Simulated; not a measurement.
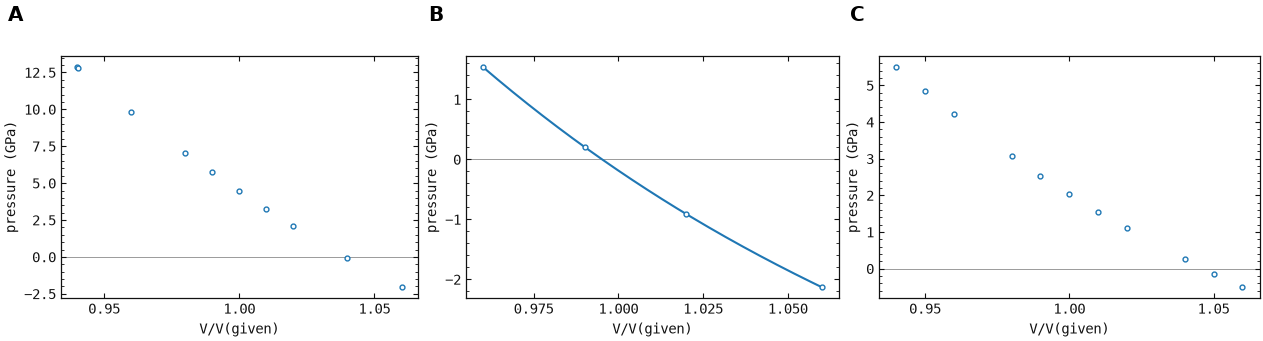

Each panel shows the pressure against V/V(given) for one of these solids: CdTe, P3_121 (No. 152), 32.4 Å³/atom; SnTe, Fm-3m (No. 225), 31.4 Å³/atom; Ti, Fm-3m (No. 225), 16.7 Å³/atom.

Computed with an electronic-structure code: periodic Kohn-Sham DFT of a crystal at fixed atoms, scaled to the stated factor times the given cell; pressure positive in compression. Level: PBE.

### Which panel belongs to which solid?

A is Ti (pressure from −2.0 GPa to 12.9 GPa); B is CdTe (pressure from −2.130 GPa to 1.541 GPa); C is SnTe (pressure from −0.505 GPa to 5.504 GPa).

For CdTe, limits of the calculation: field gradient without spin-orbit coupling on heavy atoms; no spin-orbit coupling on heavy atoms; small gap, it may come from the mesh; shape and atomic fractions are frozen while scaling, which makes layered, chain and framework solids too stiff.

For SnTe, limits of the calculation: no spin-orbit coupling on heavy atoms; small gap, it may come from the mesh.

Cost: 25 timed runs behind this took 2 to 22 s of wall time each (median 7.4 s), on 1 to 2 threads of various Arm Neoverse and Intel Xeon processors. The hosts were shared with other jobs. The program was a development build.
